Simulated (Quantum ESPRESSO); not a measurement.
# Geometry relaxation, with input and output: AgAu (part 2 of 2)

AgAu (C2/m, 2 atoms in the cell); Kohn-Sham DFT of a periodic cell, PBEsol, GBRV 1.5 PBEsol, no spin polarisation (Quantum ESPRESSO 7.5); cutoff 761.92 eV, 6×6×6 k-mesh, fermi-dirac of 0.05 eV. The structure derives from a Materials Project entry.

### Output, continued
```
   -75.5600 -39.1436 -39.0506 -39.0404   9.3420   9.6297   9.8401  11.4979
    11.5675  13.4291  13.6952  13.9113  14.1898  14.4604  15.5827  17.5908
    19.4925  22.9359  26.4502  26.5965  30.9211  33.2249

          k = 0.0000 0.3309 0.1177 (  1627 PWs)   bands (ev):

   -75.5696 -39.0626 -39.0364 -39.0211   8.0842  10.0229  11.1818  11.3595
    11.7004  11.8253  12.0878  12.2234  12.8226  12.8842  13.9317  16.8342
    20.6586  29.5017  30.2822  31.9171  32.5957  32.7768

          k = 0.0000 0.0000 0.1766 (  1637 PWs)   bands (ev):

   -75.5724 -39.0660 -39.0138 -39.0062   7.4294   9.6090  11.4611  11.4850
    11.5601  11.6533  11.7481  12.7307  12.8097  13.7718  13.8006  14.3180
    21.1913  30.9938  31.9191  33.9071  34.0746  34.4862

          k = 0.0000-0.3309 0.2355 (  1640 PWs)   bands (ev):

   -75.5697 -39.0627 -39.0364 -39.0211   8.3469  10.1894  11.0224  11.2603
    11.9718  12.0223  12.1526  12.1642  12.3486  13.0233  13.4212  15.7885
    22.6364  28.3919  32.5293  32.6748  33.1724  33.3886

          k = 0.0000 1.3237-0.0589 (  1647 PWs)   bands (ev):

   -75.5642 -39.0975 -39.0552 -39.0357   9.7218  10.4331  10.5542  11.1737
    11.6516  12.2284  12.3747  12.7988  13.2345  13.4939  13.7675  17.3609
    22.3411  25.5768  28.1063  30.3391  30.3748  32.7065

          k = 0.0000 0.9928 0.0000 (  1623 PWs)   bands (ev):

   -75.5614 -39.1275 -39.0517 -39.0429   9.6438  10.1267  10.2915  11.2052
    12.0719  12.1906  12.7412  13.2680  13.4421  14.3920  16.6815  17.3863
    20.4484  23.3482  25.5299  28.5323  29.6377  32.0200

          k = 0.0000 0.6618 0.0589 (  1634 PWs)   bands (ev):

   -75.5642 -39.0975 -39.0551 -39.0356   9.3583  10.1193  10.6388  11.5682
    11.7380  11.9226  12.3078  12.8825  13.3859  13.5873  13.8994  19.7917
    21.0302  23.9847  25.2870  29.3870  32.0362  33.8684

          k =-0.2924 0.4964 0.1766 (  1633 PWs)   bands (ev):

   -75.5652 -39.0792 -39.0566 -39.0387   9.4387  10.6327  10.8803  11.0605
    11.4220  11.7657  12.0878  12.7423  12.7562  13.5677  13.8370  17.9082
    22.6924  26.0294  27.6789  27.9586  30.9075  33.8721

          k =-0.2924 0.1655 0.2355 (  1633 PWs)   bands (ev):

   -75.5693 -39.0622 -39.0456 -39.0157   8.3780  10.2245  11.0888  11.3644
    11.9172  11.9790  12.0387  12.1607  12.4021  12.9597  13.3839  15.8523
    22.6504  28.9129  32.4599  32.5113  33.1040  33.3309

          k =-0.2924-0.1655 0.2943 (  1640 PWs)   bands (ev):

   -75.5693 -39.0623 -39.0456 -39.0157   8.5115  10.1295  11.2630  11.3163
    11.7263  11.8454  11.9183  12.0802  12.5896  13.0956  13.8446  15.0330
    23.5051  29.8987  31.0489  31.2391  31.8635  33.0040

          k =-0.2924 1.4892 0.0000 (  1631 PWs)   bands (ev):

   -75.5652 -39.0792 -39.0566 -39.0387   9.7149  10.6562  10.6938  10.8955
    11.3661  11.7154  12.2302  12.9665  13.1875  13.5602  13.7235  16.0927
    25.0678  26.0528  27.1835  29.5838  31.4636  31.9854

          k =-0.2924 1.1582 0.0589 (  1623 PWs)   bands (ev):

   -75.5611 -39.1121 -39.0621 -39.0511  10.1383  10.2431  10.4605  11.0322
    11.8726  12.0592  12.4114  13.0982  13.6072  13.8772  16.4567  18.3011
    20.0073  24.7277  26.8075  27.6809  28.5441  29.4564

          k =-0.2924 0.8273 0.1177 (  1621 PWs)   bands (ev):

   -75.5611 -39.1122 -39.0620 -39.0511   9.9951  10.2441  10.4379  11.3582
    11.9709  12.0340  12.2231  13.0830  13.2455  14.0157  15.8496  20.2076
    21.5570  23.0691  24.4940  25.3552  29.0200  32.7017

          k = 1.1698-0.3309-0.1177 (  1625 PWs)   bands (ev):

   -75.5604 -39.1231 -39.0589 -39.0500  10.4993  10.6858  10.7734  10.8221
    11.3970  11.5562  12.5900  13.0476  13.2650  13.7179  16.0969  20.1073
    20.3233  25.0990  26.0491  26.5267  27.3078  29.6497

          k = 1.1698-0.6618-0.0589 (  1637 PWs)   bands (ev):

   -75.5631 -39.1111 -39.0545 -39.0324   9.8155  10.4398  10.6162  11.1729
    11.6835  12.2891  12.3071  12.7512  13.2053  13.5176  13.7354  17.4521
    22.7013  25.6592  28.4370  29.8622  30.6413  32.2129

          k = 1.1698-0.9928-0.0000 (  1634 PWs)   bands (ev):

   -75.5645 -39.0949 -39.0562 -39.0299   9.7269  10.6205  10.7000  10.9562
    11.4457  11.7273  12.2590  12.9519  13.1769  13.5489  13.6930  16.1444
    25.2559  26.1976  27.0472  29.4411  31.6355  32.1123

          k = 1.1698 0.6618-0.2943 (  1624 PWs)   bands (ev):

   -75.5631 -39.1110 -39.0543 -39.0324   9.5122   9.9868  10.1210  11.5951
    11.7382  12.4817  12.9469  13.0927  13.6363  13.8494  14.2383  15.4455
    23.3665  26.2162  27.3501  27.9932  31.1346  32.9220

          k = 1.1698 0.3309-0.2355 (  1622 PWs)   bands (ev):

   -75.5604 -39.1230 -39.0589 -39.0498   9.9040   9.9959  10.2995  11.2440
    11.9913  12.2182  12.7534  13.2016  13.6354  14.1042  16.7973  17.4538
    20.7593  23.5836  25.7374  28.2045  29.7122  31.5079

          k = 1.1698-0.0000-0.1766 (  1631 PWs)   bands (ev):

   -75.5590 -39.1094 -39.0909 -39.0486  10.4695  10.5265  10.9718  10.9957
    11.5955  11.6648  12.6442  12.6983  13.4945  13.7588  18.7874  19.8801
    21.1654  21.4569  24.5179  25.2343  28.8738  29.3288

          k = 0.8773-0.1655-0.0589 (  1621 PWs)   bands (ev):

   -75.5600 -39.1316 -39.0548 -39.0487  10.3404  10.5420  10.8196  11.2408
    11.3554  11.6266  12.3916  12.8697  13.1609  13.9362  16.1207  20.4258
    21.9712  23.4535  24.7991  26.0133  27.2481  31.4599

          k = 0.8773-0.4964-0.0000 (  1619 PWs)   bands (ev):

   -75.5600 -39.1437 -39.0508 -39.0405   9.7220  10.1469  10.2774  11.2415
    11.9910  12.2359  12.7681  13.2155  13.4643  14.4298  16.8265  17.5664
    20.6817  23.5486  25.7277  27.9970  29.8040  31.4799

          k = 0.8773-0.8273 0.0589 (  1627 PWs)   bands (ev):

   -75.5600 -39.1316 -39.0547 -39.0488  10.1232  10.2081  10.4675  11.0155
    11.9486  12.1084  12.4177  13.1127  13.6342  13.9019  16.6397  18.4076
    20.2031  24.4446  26.8934  27.8032  28.2785  29.5341

          k = 0.8773 0.8273-0.2355 (  1622 PWs)   bands (ev):

   -75.5600 -39.1315 -39.0547 -39.0487   9.8849   9.9608  10.2911  11.2213
    12.0333  12.2257  12.7761  13.1927  13.6883  14.1589  16.8960  17.5475
    20.6099  23.6237  25.6264  28.1490  29.7839  31.5315

          k = 0.8773 0.4964-0.1766 (  1623 PWs)   bands (ev):

   -75.5600 -39.1436 -39.0507 -39.0404   9.4602   9.7757   9.9463  11.4456
    11.6517  13.1347  13.4302  13.6877  13.7279  14.4444  16.1501  17.5933
    19.7852  23.4246  25.9282  26.8687  30.9122  32.7418

          k = 0.8773 0.1655-0.1177 (  1623 PWs)   bands (ev):

   -75.5600 -39.1316 -39.0548 -39.0487  10.0368  10.2228  10.4455  11.3670
    11.9547  12.0857  12.2343  13.0833  13.2316  14.0496  16.0339  20.3029
    21.7154  23.2680  24.3844  25.3282  28.6824  32.5860

          k = 0.5849 0.0000 0.0000 (  1633 PWs)   bands (ev):

   -75.5645 -39.0950 -39.0562 -39.0299   9.4232  10.7519  10.8170  11.0941
    11.5174  11.8477  12.1814  12.3443  12.5770  13.6660  13.8893  20.1729
    20.1797  26.2187  27.5423  28.7560  29.8141  35.0124

          k = 0.5849-0.3309 0.0589 (  1630 PWs)   bands (ev):

   -75.5631 -39.1111 -39.0544 -39.0324   9.4573  10.1870  10.6316  11.6605
    11.7518  11.8614  12.3032  12.8450  13.3785  13.5466  13.8708  19.8650
    21.1808  24.3103  25.6412  28.9126  31.8752  33.3842

          k = 0.5849-0.6618 0.1177 (  1618 PWs)   bands (ev):

   -75.5604 -39.1231 -39.0588 -39.0499  10.0220  10.2339  10.4352  11.3235
    12.0089  12.0861  12.2520  13.0871  13.2611  14.0060  15.8462  20.3515
    21.7585  23.3467  24.3553  25.2390  28.5977  32.6345

          k = 0.5849 0.9928-0.1766 (  1624 PWs)   bands (ev):

   -75.5590 -39.1093 -39.0909 -39.0486  10.4388  10.4683  10.9539  10.9766
    11.6522  11.7353  12.6778  12.6857  13.5031  13.7730  18.6804  19.6938
    21.4126  21.6908  24.4169  25.1263  28.7891  29.1747

          k = 0.0000 0.6618 0.2355 (  1628 PWs)   bands (ev):

   -75.5642 -39.0974 -39.0550 -39.0356   9.2764   9.9623  10.2894  11.6056
    11.7621  12.4973  12.7388  12.9498  13.3699  13.6412  14.0100  17.3804
    23.1906  24.1216  25.4987  28.5540  31.8495  33.8299

          k = 0.0000 0.3309 0.2943 (  1629 PWs)   bands (ev):

   -75.5696 -39.0627 -39.0364 -39.0211   8.4654  10.0710  11.2489  11.2862
    11.7060  11.7600  11.9388  12.1849  12.7024  13.1114  13.8629  15.0025
    23.4730  29.4080  30.6301  31.6460  31.8171  33.2120

          k = 0.0000 0.0000 0.3532 (  1643 PWs)   bands (ev):

   -75.5724 -39.0663 -39.0139 -39.0062   7.9244   9.7058  11.3920  11.5619
    11.6942  11.7491  11.9156  12.6141  12.6820  12.7372  13.4906  13.5212
    24.0997  30.4516  31.4568  33.0337  34.9428  35.3574

          k = 0.0000 1.6546 0.0589 (  1644 PWs)   bands (ev):

   -75.5697 -39.0629 -39.0364 -39.0211   8.8320  10.3117  10.8573  11.2279
    11.6393  11.9555  12.1229  12.3603  12.6120  12.7225  13.3747  14.5877
    25.6641  28.4795  30.1261  32.6402  32.8163  33.6221

          k = 0.0000 1.3237 0.1177 (  1633 PWs)   bands (ev):

   -75.5642 -39.0974 -39.0551 -39.0357   9.6388  10.1315  10.2541  11.2814
    12.0571  12.0617  12.9562  13.2794  13.4932  13.4995  13.7311  15.8193
    22.4580  28.2701  28.4241  28.7627  29.1218  32.9253

          k = 0.0000 0.9928 0.1766 (  1620 PWs)   bands (ev):

   -75.5614 -39.1274 -39.0515 -39.0429   9.3936   9.7844   9.9357  11.3758
    11.7383  13.1084  13.4050  13.6772  13.7605  14.4069  16.0226  17.4154
    19.5288  23.1950  25.7416  27.4138  30.9519  32.9367

          k = 1.4622-0.1655-0.0589 (  1621 PWs)   bands (ev):

   -75.5611 -39.1121 -39.0620 -39.0511   9.8357  10.0345  10.2536  11.3893
    11.8528  12.2585  12.6601  13.3236  13.5736  13.9924  15.9948  18.7485
    21.1150  23.1279  24.7795  26.7031  30.5139  31.6720

          k = 1.4622-0.4964-0.0000 (  1634 PWs)   bands (ev):

   -75.5652 -39.0792 -39.0567 -39.0387   9.6843  10.6324  10.6830  10.9508
    11.4344  11.7122  12.1965  12.9466  13.1668  13.5540  13.7284  16.1193
    25.2223  26.2604  26.7802  29.1619  31.7052  32.2286

          k = 1.4622-0.8273 0.0589 (  1642 PWs)   bands (ev):

   -75.5693 -39.0624 -39.0456 -39.0157   8.8701  10.3433  10.9018  11.2657
    11.7011  11.9710  12.0288  12.2549  12.6546  12.6659  13.3486  14.6282
    25.7085  28.9426  30.1873  32.1785  32.7460  33.4539

          k = 1.4622 0.8273-0.2355 (  1646 PWs)   bands (ev):

   -75.5693 -39.0624 -39.0456 -39.0157   8.9881  10.2510  10.9747  11.0959
    11.7174  11.8453  12.0617  12.2571  12.4011  13.3595  13.5919  13.9472
    26.6829  28.6221  29.8572  31.5192  32.1312  33.6884

          k = 1.4622 0.4964-0.1766 (  1631 PWs)   bands (ev):

   -75.5652 -39.0792 -39.0567 -39.0387   9.9290  10.3817  10.7183  10.8401
    11.5135  11.6747  12.4458  12.8156  13.0755  13.6431  14.3576  14.9695
    25.5010  26.5404  28.7554  29.1433  30.4209  31.3017

          k = 1.4622 0.1655-0.1177 (  1623 PWs)   bands (ev):

   -75.5611 -39.1121 -39.0621 -39.0511   9.8876  10.0058  10.2808  11.2605
    11.9872  12.1753  12.7164  13.1826  13.6454  14.1179  16.7667  17.4098
    20.4326  23.8271  25.5790  28.0260  30.1115  31.6425

          k = 1.1698-0.0000-0.0000 (  1620 PWs)   bands (ev):

   -75.5590 -39.1094 -39.0909 -39.0486  10.4146  10.7506  10.7643  11.0798
    11.4957  11.7217  12.6524  12.7008  13.4192  13.8074  18.8516  20.0980
    20.3994  22.3453  23.4302  26.4664  27.6380  30.4470

          k = 1.1698-0.3309 0.0589 (  1628 PWs)   bands (ev):

   -75.5604 -39.1231 -39.0589 -39.0499  10.1408  10.2583  10.4814  11.0518
    11.9256  12.0685  12.3507  13.1155  13.6022  13.8707  16.4828  18.3587
    20.3441  24.3848  27.0240  27.9316  28.2114  29.4851

          k = 1.1698-0.6618 0.1177 (  1628 PWs)   bands (ev):

   -75.5631 -39.1110 -39.0544 -39.0324   9.7205  10.1233  10.2948  11.3539
    11.9754  12.0865  12.9311  13.2821  13.4615  13.5803  13.6986  15.8893
    22.8237  28.4874  28.6124  28.7474  28.8986  32.5685

          k = 1.1698 0.9928-0.1766 (  1640 PWs)   bands (ev):

   -75.5645 -39.0949 -39.0562 -39.0299   9.9405  10.3377  10.7559  10.8671
    11.5598  11.7110  12.4630  12.8428  13.0768  13.6145  14.3650  14.9778
    25.6560  26.5570  28.8102  29.1800  30.5134  31.3012

          k = 0.0000-0.9928-0.3532 (  1620 PWs)   bands (ev):

   -75.5614 -39.1274 -39.0514 -39.0429   9.2792   9.6449   9.8238  11.4574
    11.6181  13.4078  13.6824  13.9355  14.1929  14.4204  15.4414  17.4198
    19.2281  22.6902  26.4108  27.0010  31.0701  33.3571

          k = 0.0000-1.3237-0.2943 (  1630 PWs)   bands (ev):

   -75.5642 -39.0974 -39.0550 -39.0356   9.4262   9.9657  10.1128  11.5021
    11.8153  12.4565  12.9706  13.0795  13.6773  13.8753  14.2081  15.3657
    22.9987  25.9989  27.0913  28.4744  31.0675  33.2586

          k = 0.0000-1.6546-0.2355 (  1643 PWs)   bands (ev):

   -75.5697 -39.0629 -39.0364 -39.0211   8.9369  10.2012  10.9784  11.0919
    11.6660  11.7212  12.1477  12.3221  12.5357  13.3359  13.6089  13.9231
    26.6489  28.3617  29.5744  31.9079  31.9458  33.7495

          k = 0.0000 0.0000-0.5298 (  1630 PWs)   bands (ev):

   -75.5724 -39.0664 -39.0138 -39.0062   8.2645   9.7554  11.5539  11.6069
    11.6345  11.7591  11.8060  12.0115  12.6854  12.7176  13.3121  13.3445
    26.9868  27.6739  31.7327  33.2534  35.4216  35.8132

     the Fermi energy is    16.1577 ev

!    total energy              =    -410.30306390 Ry
     estimated scf accuracy    <          9.2E-13 Ry
     smearing contrib. (-TS)   =      -0.00082535 Ry
     internal energy E=F+TS    =    -410.30223855 Ry

     The total energy is F=E-TS. E is the sum of the following terms:
     one-electron contribution =    -136.60848884 Ry
     hartree contribution      =      91.33139334 Ry
     xc contribution           =     -90.67390285 Ry
     ewald contribution        =    -274.35124019 Ry

     convergence has been achieved in  11 iterations

     Forces acting on atoms (cartesian axes, Ry/au):

     atom    1 type  1   force =     0.00000000    0.00000000    0.00000000
     atom    2 type  2   force =     0.00000000    0.00000000    0.00000000

     Total force =     0.000000     Total SCF correction =     0.000000

     Computing stress (Cartesian axis) and pressure

          total   stress  (Ry/bohr**3)                   (kbar)     P=      -19.64
  -0.00015949  -0.00000000  -0.00000000          -23.46       -0.00       -0.00
  -0.00000000  -0.00005725  -0.00001133           -0.00       -8.42       -1.67
   0.00000000  -0.00001133  -0.00018384            0.00       -1.67      -27.04

     BFGS Geometry Optimization
     Energy error            =      0.0E+00 Ry
     Gradient error          =      0.0E+00 Ry/Bohr

     bfgs converged in   1 scf cycles and   0 bfgs steps
     (criteria: energy <  1.0E-05 Ry, force <  4.0E-04 Ry/Bohr)

     End of BFGS Geometry Optimization

     Final energy             =    -410.3030638976 Ry
Begin final coordinates

ATOMIC_POSITIONS (angstrom)
Au               0.0000000000       -0.0000000001        7.0959616174
Ag               0.0000000000        0.0000000000        0.0000000000
End final coordinates

=------------------------------------------------------------------------------=
   JOB DONE.
=------------------------------------------------------------------------------=
```

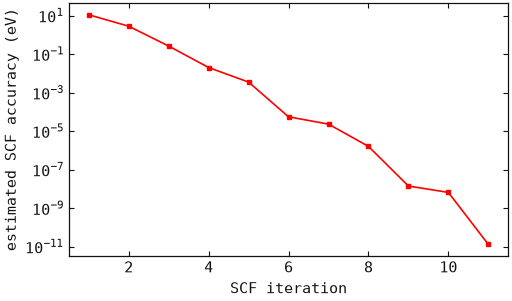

**Figure 1.** Convergence of the self-consistent field: estimated SCF accuracy against the iteration. The field takes 11 iterations in all.

The run was set up as follows.

### The input
```
&CONTROL
  calculation = 'relax'
  prefix = 'pwscf'
  outdir = './tmp'
  pseudo_dir = './pseudo'
  tprnfor = .true.
  tstress = .true.
  disk_io = 'low'
  nstep = 40
  forc_conv_thr = 0.0004
  etot_conv_thr = 1d-05
/
&SYSTEM
  ibrav = 0
  nat = 2
  ntyp = 2
  ecutwfc = 56
  ecutrho = 448
  nbnd = 22
  occupations = 'smearing'
  smearing = 'fd'
  degauss = 0.00367493
/
&ELECTRONS
  conv_thr = 4d-10
  electron_maxstep = 120
  mixing_beta = 0.5
/
&IONS
  ion_dynamics = 'bfgs'
/
ATOMIC_SPECIES
Au   196.9666 au_pbesol_v1.uspp.F.UPF
Ag   107.8682 ag_pbesol_v1.4.uspp.F.UPF
CELL_PARAMETERS angstrom
   1.4284361098    0.8415387474    4.7306410783
  -1.4284361098    0.8415387474    4.7306410783
   0.0000000000   -1.6830774949    4.7306410783
ATOMIC_POSITIONS angstrom
Au     0.0000000000   -0.0000000001    7.0959616174
Ag     0.0000000000    0.0000000000    0.0000000000
K_POINTS automatic
6 6 6 0 0 0
```

Launched with:
```bash
OMP_NUM_THREADS=1 mpirun -n 2 pw.x -nk 2 -in pw.in > pw.out
```

### Summary

```csv
quantity,value
outcome,converged
space group (tolerance 0.01 Å),C2/m (12)
electrons treated,30
free energy,−5582.4576 eV
Fermi energy,16.158 eV
gap on the k-point mesh,none (metallic)
pressure,−1.96 GPa
final volume,34.12 Å³
largest force (length of the vector),under 0.001 eV/Å
hardware,"2 threads of Arm Neoverse V2, 24 GiB of memory available, shared host"
wall time,46 s (CPU time 93 s)
peak memory,0.4 GiB
```

### Notes

Points of doubt noted for this run: coarse mesh. Spin–orbit coupling is left out, which matters for Au.
